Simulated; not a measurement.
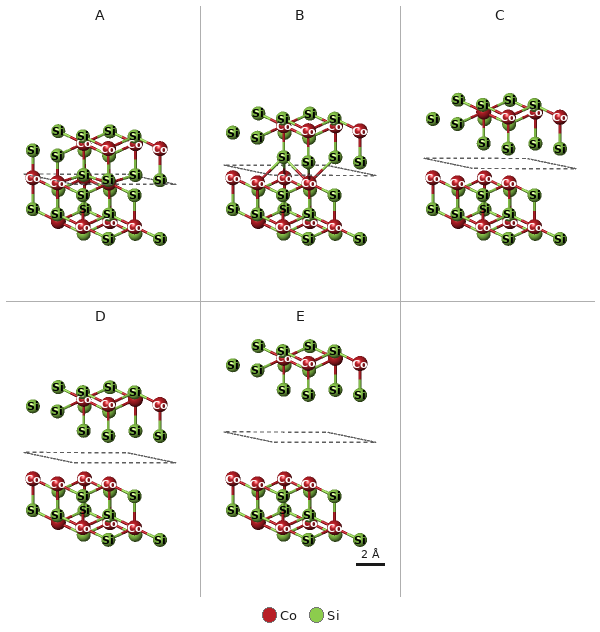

Frames of a one-coordinate scan of solid CoSi$_{2}$ (Fm-3m). A ball-and-stick model of the layers on both sides of the dashed plane, seen from the side, nearly along that plane.

All numbers below come from DFT PBEsol, scalar-relativistic, plane waves, PAW. Set-up: plane-wave cutoff 420 eV; k-point mesh 14 × 14 × 5; occupations gaussian; smearing width 0.15 eV; no spin polarisation. Energies (free energies at the smearing named) are counted from the relaxed crystal.

Q: Which coordinate changes from frame to frame?

A: The crystal is pulled apart rigidly along the normal of the (1 1 1) plane of the conventional cell, at a cut between a plane of Co below and one of Si above, 0.77 Å apart. In the frames the opening is −0.30 Å (A), 1.00 Å (B), 2.00 Å (C), 3.00 Å (D), 6.00 Å (E). One cut stands in each cell, which starts 9.2 Å high; nothing is relaxed, and the dashed outline marks the cut. Their energies are 0.94 J/m², 2.72 J/m², 4.79 J/m², 5.48 J/m², 5.71 J/m².

Limits of the set-up: an element that often carries a moment was run without spin polarisation.

Cost: 8 of the runs behind this (PBEsol single point; inputs of 9 atoms) took 18 to 53 s of wall time each (median 35 s), on 2 threads of Arm Neoverse V1. Launch command: `dft run input.yaml --threads 2 --pin off --max-ram 5120MiB --backend cpu --events-out ev --progress --plain --runs-dir out`. The hosts were shared, and the program was a development build.
